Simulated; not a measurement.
## What a change does: geometry relaxation on CdTe

System: CdTe (P6₃mc, 4 atoms in the cell).
Method of run 1: DFT, r2SCAN, plane waves, PAW, no spin polarisation.

The structure derives from a Materials Project entry. The geometry comes from this level: PBE. Text and figures count atoms from 1; the logs count them from 0 in places.

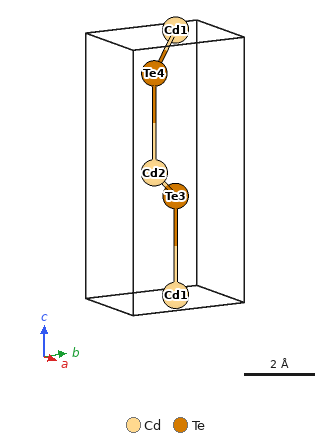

Figure 1. The structure as given in the input (ball-and-stick view of the cell of the calculation, seen slightly off an axis; atoms are numbered from 1 in the order of the input).

The input, run 1:
```yaml
crystal:
  lattice:
    - [4.676732055, 0.0, 0.0]
    - [-2.3383660275, 4.0501687663, 0.0]
    - [0.0, 0.0, 7.6654907834]
  atoms:
    - { symbol: Cd, position: [0.3333333333, 0.6666666667, 0.0002204708] }
    - { symbol: Cd, position: [0.6666666667, 0.3333333333, 0.5002204708] }
    - { symbol: Te, position: [0.3333333333, 0.6666666667, 0.3747795292] }
    - { symbol: Te, position: [0.6666666667, 0.3333333333, 0.8747795292] }
kpoints:
  mp_grid: { grid: [6, 6, 4] }
hamiltonian:
  xc: r2scan
scf:
  occupations: { method: fermi_dirac, width: 0.02 }
relax:
  f_tol: 0.005
  cell: {}
output:
  write_density: true
  write_potential: true
  elf: true
  volumetric_format: npy
```

Command:
```bash
dft run input.yaml --threads 2 --pin off --max-ram 2211MiB --backend cpu --events-out ev --progress --plain --runs-dir out
```

Hardware: 2 threads of Arm Neoverse N1, 98 GiB of memory available, shared host.

Output, shortened to warnings, some set-up lines, iterations and results (run 1):
```
Basis set: ecut = 500 eV, 3717 PW (Γ), exchange–correlation on 144×144×240 points (64 copies of the dense FFT grid, shifted against one another)
Symmetry: 12 space group operations
k-points: 21 of 144 (time reversal used)
Initial density: superposition of atomic densities (neutral atoms: chi_scale 0, normalization atom), corrected by the library's trained network
[...]
SCF iter   1: F=—  HF=-30528.239795 eV  |F-HF|=—  |Δ(HF+E_count)|=         —  Δρ=4.39e-3  dr2=1.66e-2  dr2_τ=2.14e-2  ethr=1.77e-3  ⟨swp⟩=7.5  Hψ=3783  notcnv=0  defer=2
SCF iter   2: F=—  HF=-30528.250238 eV  |F-HF|=—  |Δ(HF+E_count)|=   1.04e-2  Δρ=2.38e-3  dr2=4.08e-3  dr2_τ=7.60e-4  ethr=2.30e-5  ⟨swp⟩=2.9  Hψ=1633  notcnv=0  defer=57
SCF iter   3: F=—  HF=-30528.252440 eV  |F-HF|=—  |Δ(HF+E_count)|=   2.20e-3  Δρ=5.84e-4  dr2=5.26e-4  dr2_τ=1.15e-5  ethr=5.66e-6  ⟨swp⟩=2.0  Hψ=1566  notcnv=0  defer=57
SCF iter   4: F=—  HF=-30528.252652 eV  |F-HF|=—  |Δ(HF+E_count)|=   2.12e-4  Δρ=1.31e-4  dr2=4.56e-5  dr2_τ=1.79e-6  ethr=7.31e-7  ⟨swp⟩=2.0  Hψ=1255  notcnv=0  defer=57
SCF iter   5: F=—  HF=-30528.252611 eV  |F-HF|=—  |Δ(HF+E_count)|=   4.13e-5  Δρ=5.48e-5  dr2=5.34e-6  dr2_τ=1.79e-7  ethr=6.34e-8  ⟨swp⟩=2.0  Hψ=1455  notcnv=0  defer=57
[... 24 lines ...]
SCF iter   4: F=—  HF=-30528.266377 eV  |F-HF|=—  |Δ(HF+E_count)|=   9.36e-9  Δρ=8.07e-7  dr2=1.27e-9  dr2_τ=4.59e-11  ethr=1.59e-11  ⟨swp⟩=2.0  Hψ=1668  notcnv=0
SCF iter   5: F=—  HF=-30528.266377 eV  |F-HF|=—  |Δ(HF+E_count)|=   1.20e-9  Δρ=2.58e-7  dr2=9.52e-11  dr2_τ=7.83e-12  ethr=1.77e-12  ⟨swp⟩=2.0  Hψ=1302  notcnv=0
SCF iter   6: F=-30528.266377 eV  HF=-30528.266377 eV  |F-HF|=7.28e-12  |Δ(HF+E_count)|=  5.82e-11  Δρ=9.17e-8  dr2=1.17e-11  dr2_τ=8.52e-13  ethr=1.00e-12  ⟨swp⟩=6.2  …
SCF 4 converged in 6 iterations: F = -30528.266377 eV  dr2 = 1.17e-11
relax step   4: F+E_penalty+E_count = -30528.26637679 eV  Δ(F+E_penalty+E_count) = +8.075e-4 eV  max|allowed force component| = 2.979e-4 eV/Å  Δτ_max = 0.0000 Å  P = -0.036 …
basis re-selected at this cell: Δ(F+E_penalty+E_count) = +8.075e-4 eV, ΔP = -0.006 GPa vs the last step (what re-selecting the basis moved, of the pressure what is left beyond the Pulay correction that the steps carried, after the strain that the cell walked since its last selection, with what the …
SCF converged after 6 iterations
Free energy (F): -30528.266377 eV
Harris-Foulkes:  -30528.266377 eV  (|F-HF|=7.28e-12)
Internal energy: -30528.266377 eV  (E = F + TS)
E sigma→0 (E₀):  -30528.266377 eV
Fermi energy:    7.320845 eV
--- Per-component energies (eV) ---
  E_band       = -1684.811279
  E_kinetic    = 1370.485539
  E_local      = -11026.683757  (includes V_loc(G=0)·N_el)
  E_nonlocal   = -551.291763
  E_hartree    = 5547.917233
  E_xc         = -566.392697
  E_vxc        = -714.468836  (∫ρ·V_xc dr)
  E_paw        = -17586.097701  (= ΣΔE_a)
  E_vpaw       = -1907.118488  (= ΣTr[D̂ρ^β])
  E_aug_tail   = -0.000064  (compensation charges beyond the density's cutoff)
  E_vtau       = 48.431325  (kinetic-family band-sum trace: ∫τ·v_τ [+ j·A + Jᵃ·Aᵃ] dr)
  E_ewald      = -7715.643337
  E_core_change = -0.559830  (= ΣΔE_core)
  E_smearing   = -0.000000  (= −TS)
  E_closure    = 0.000000  (closes the sum)
  Σ components = -30528.266377   (vs F -30528.266377, Δ=0.00e0)
--- Forces (eV/Å), atoms counted from 1 ---
  atom   1  Cd    -0.00000000    -0.00000000     0.00029763
  atom   2  Cd     0.00000000     0.00000000     0.00029763
  atom   3  Te     0.00000000    -0.00000000    -0.00029809
  atom   4  Te     0.00000000     0.00000000    -0.00029809
  max |Σ_I F_I| component: 9.14e-7 eV/Å
--- Stress (GPa, compression-positive) ---
       -0.035191       0.000000      -0.000000
       -0.000000      -0.035191      -0.000000
       -0.000000      -0.000000      -0.037181
  P = ⅓ Tr σ = -0.0359 GPa (-0.359 kbar)
--- Relaxed structure (3 steps of the walk, 3 accepted, 1 SCFs on fresh bases) ---
  F+E_penalty+E_count = -30528.26637679 eV   max|allowed force component| = 2.979e-4 eV/Å   (the final SCF, on the basis selected at the relaxed cell)
  cell:  # Å, volume = 141.2736 Å³
    - [4.634086795311899, -9.139655871904498e-34, -4.56982793595225e-34]
    - [-2.3170433976559495, 4.0132368880821225, 2.284913967976125e-34]
    - [-1.2171684620470755e-33, 0.0, 7.596298820607114]
  atoms:
[...]
```

Run 2 used a changed input.

The two runs side by side:

```csv
quantity,run 1,run 2
outcome,converged,converged
free energy per atom (eV),−7632.0666,−7543.1670
gap on the mesh (eV),1.21,0.69
pressure (GPa),−0.04,−0.01
volume per atom (Å³),35.32,34.19
largest force (eV/Å),0.000,0.000
SCF iterations,26,28
irreducible k-points,21,21
wall time (shared host),80 s,50 s
```

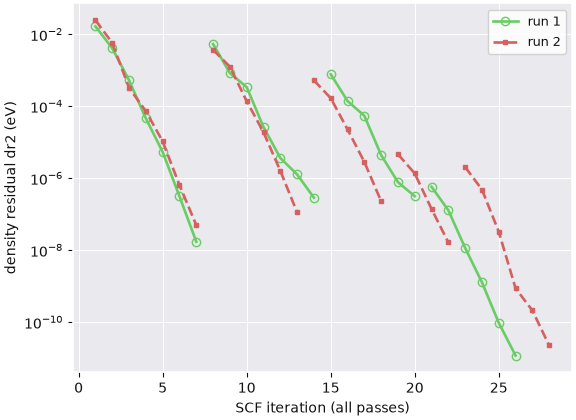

Figure 2. Convergence of the two runs: density residual dr2 against the SCF iteration. A break in a curve parts two SCF passes. Run 1 takes 26 iterations in all, and run 2 takes 28.

What was changed in the input?

The change (lines with − go, lines with + come):
```diff
-  xc: r2scan
+  xc: pbesol
```

The total energies belong to different methods, so their difference says nothing on which is more stable or more accurate. The gap on the mesh goes from 1.21 to 0.69 eV. The volume per atom goes from 35.32 to 34.19 Å³. The functional changes from r2SCAN to PBEsol. The SCF takes 28 iterations over all geometry steps against 26. The default cutoff goes from 500 to 420 eV with the change. On the same kind of shared host run 2 took about 0.62 times as long.

Output, shortened to warnings, some set-up lines, iterations and results (run 2):
```
Basis set: ecut = 420 eV, 2815 PW (Γ), exchange–correlation on 64×64×108 points (8 copies of the dense FFT grid, shifted against one another)
Symmetry: 12 space group operations
k-points: 21 of 144 (time reversal used)
Initial density: superposition of atomic densities (neutral atoms: chi_scale 0, normalization atom), corrected by the library's trained network
[...]
SCF iter   1: F=—  HF=-30172.615497 eV  |F-HF|=—  |Δ(HF+E_count)|=         —  Δρ=3.62e-3  dr2=2.47e-2  ethr=1.77e-3  ⟨swp⟩=7.5  Hψ=3758  notcnv=0  defer=2
SCF iter   2: F=—  HF=-30172.608708 eV  |F-HF|=—  |Δ(HF+E_count)|=   6.79e-3  Δρ=1.49e-3  dr2=5.74e-3  ethr=3.43e-5  ⟨swp⟩=2.4  Hψ=1592  notcnv=0  defer=54
SCF iter   3: F=—  HF=-30172.607834 eV  |F-HF|=—  |Δ(HF+E_count)|=   8.74e-4  Δρ=3.58e-4  dr2=3.24e-4  ethr=7.97e-6  ⟨swp⟩=2.0  Hψ=1362  notcnv=0  defer=54
SCF iter   4: F=—  HF=-30172.607990 eV  |F-HF|=—  |Δ(HF+E_count)|=   1.56e-4  Δρ=1.71e-4  dr2=7.27e-5  ethr=4.50e-7  ⟨swp⟩=2.4  Hψ=1512  notcnv=0  defer=54
SCF iter   5: F=—  HF=-30172.608053 eV  |F-HF|=—  |Δ(HF+E_count)|=   6.30e-5  Δρ=6.00e-5  dr2=1.05e-5  ethr=1.01e-7  ⟨swp⟩=2.0  Hψ=1248  notcnv=0  defer=54
[... 28 lines ...]
SCF iter   4: F=—  HF=-30172.667946 eV  |F-HF|=—  |Δ(HF+E_count)|=   2.25e-8  Δρ=1.20e-6  dr2=8.64e-10  ethr=4.50e-11  ⟨swp⟩=2.0  Hψ=1638  notcnv=0
SCF iter   5: F=—  HF=-30172.667946 eV  |F-HF|=—  |Δ(HF+E_count)|=  7.86e-10  Δρ=3.39e-7  dr2=2.10e-10  ethr=1.20e-12  ⟨swp⟩=2.0  Hψ=1222  notcnv=0
SCF iter   6: F=-30172.667946 eV  HF=-30172.667946 eV  |F-HF|=4.73e-11  |Δ(HF+E_count)|=  2.26e-10  Δρ=9.05e-8  dr2=2.23e-11  ethr=1.00e-12  ⟨swp⟩=5.3  Hψ=4288  notcnv=0
SCF 5 converged in 6 iterations: F = -30172.667946 eV  dr2 = 2.23e-11
relax step   5: F+E_penalty+E_count = -30172.66794608 eV  Δ(F+E_penalty+E_count) = +1.485e-3 eV  max|allowed force component| = 1.662e-4 eV/Å  Δτ_max = 0.0000 Å  P = -0.005 …
basis re-selected at this cell: Δ(F+E_penalty+E_count) = +1.485e-3 eV, ΔP = +0.001 GPa vs the last step (what re-selecting the basis moved, of the pressure what is left beyond the Pulay correction that the steps carried, after the strain that the cell walked since its last selection, with what the …
SCF converged after 6 iterations
Free energy (F): -30172.667946 eV
Harris-Foulkes:  -30172.667946 eV  (|F-HF|=4.73e-11)
Internal energy: -30172.667946 eV  (E = F + TS)
E sigma→0 (E₀):  -30172.667946 eV
Fermi energy:    7.624968 eV
--- Per-component energies (eV) ---
  E_band       = -1590.875049
  E_kinetic    = 1371.486060
  E_local      = -10887.798930  (includes V_loc(G=0)·N_el)
  E_nonlocal   = -542.352577
  E_hartree    = 5479.359633
  E_xc         = -597.160179
  E_vxc        = -649.820463  (∫ρ·V_xc dr)
  E_paw        = -17197.896165  (= ΣΔE_a)
  E_vpaw       = -1841.107971  (= ΣTr[D̂ρ^β])
  E_aug_tail   = -0.000286  (compensation charges beyond the density's cutoff)
  E_ewald      = -7799.739052
  E_core_change = 1.433550  (= ΣΔE_core)
  E_smearing   = -0.000000  (= −TS)
  E_closure    = 0.000000  (closes the sum)
  Σ components = -30172.667946   (vs F -30172.667946, Δ=0.00e0)
--- Forces (eV/Å), atoms counted from 1 ---
  atom   1  Cd    -0.00000000    -0.00000000     0.00016621
  atom   2  Cd    -0.00000000     0.00000000     0.00016621
  atom   3  Te     0.00000000    -0.00000000    -0.00016624
  atom   4  Te     0.00000000     0.00000000    -0.00016624
  max |Σ_I F_I| component: 5.37e-8 eV/Å
--- Stress (GPa, compression-positive) ---
       -0.005148      -0.000000       0.000000
        0.000000      -0.005148       0.000000
        0.000000       0.000000      -0.005939
  P = ⅓ Tr σ = -0.0054 GPa (-0.054 kbar)
--- Relaxed structure (4 steps of the walk, 4 accepted, 1 SCFs on fresh bases) ---
  F+E_penalty+E_count = -30172.66794608 eV   max|allowed force component| = 1.662e-4 eV/Å   (the final SCF, on the basis selected at the relaxed cell)
  cell:  # Å, volume = 136.7520 Å³
    - [4.584410832314863, 0.0, 0.0]
    - [-2.2922054161574317, 3.970216242169234, 0.0]
    - [0.0, 0.0, 7.5133888485434674]
  atoms:
    - { symbol: Cd, position: [0.3333333333333333, 0.6666666666666666, 0.0002455142833102012] }
    - { symbol: Cd, position: [0.6666666666666666, 0.3333333333333333, 0.5002455142833101] }
[...]
```
